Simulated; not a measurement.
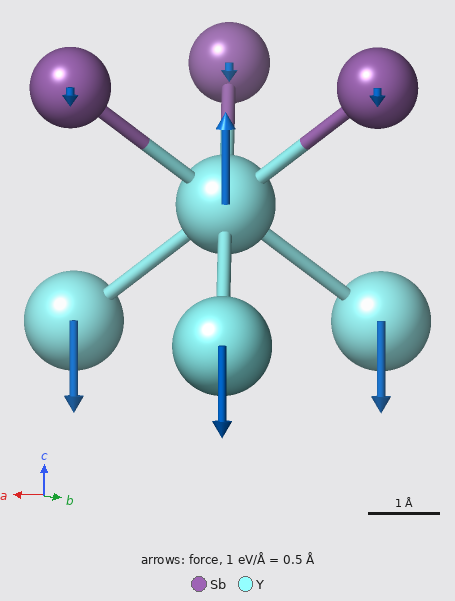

Starting geometry of an interface cell of composition YSb with the computed forces as blue arrows. The picture is a ball-and-stick view of the atoms within 4.2 Å of the atom that moves most (axes of the cell of the calculation), seen from a free direction.

Case: antiphase boundary on (1 1 1), species swapped.

Theory: DFT PBE, scalar-relativistic, plane waves, PAW. Settings: plane-wave cutoff 420 eV; k-point mesh 12 × 12 × 2; occupations gaussian; smearing width 0.1 eV; no spin polarisation; cell relaxed at fixed a, b, alpha, beta, gamma; force threshold 0.02 eV/Å; at most 45 steps.

Question: Is this structure relaxed? If not, where do the atoms go?

Answer: It isn't relaxed: the largest force vector, on Y atoms, is 2.65 eV/Å. The final displacements follow the starting forces only in part (cosine between the two patterns 0.74). The largest moves relative to the cell, 0.57 Å, are those of Y atoms. By element the largest moves are Y 0.57 Å, Sb 0.32 Å. The volume changes by +8.2 %, with a = b unchanged at 4.387 Å, c 21.492 → 23.252 Å (+8.2 %). Near-neighbour distances that change, for instance: Y–Y 3.102 → 3.979 Å, Sb–Y 3.102 → 3.049 Å. Among the angles between lasting bonds that change: Sb–Y–Sb 90.0° → 92.0°. Over 6 accepted moves (7 points after the start) the energy falls by 1.913 eV per cell of the calculation. Largest force component: 2.7 eV/Å at the start, 0.0072 eV/Å at the end. Pressure: 1.14 GPa at the start and −1.41 GPa at the end. The SCF was repeated once at an unchanged geometry on a basis and grid sized afresh for the cell, which shifted the energy by 3.2 meV per cell of the calculation at most.

The PBE cell relaxation behind this (12 atoms in its input) needed 8.1 min (wall time) on 2 threads of Arm Neoverse V1, with a peak memory of 1.4 GiB. The command was `dft run input.yaml --threads 2 --pin off --max-ram 5120MiB --backend cpu --events-out ev --progress --plain --runs-dir out`. The host was shared, and the program was a development build.
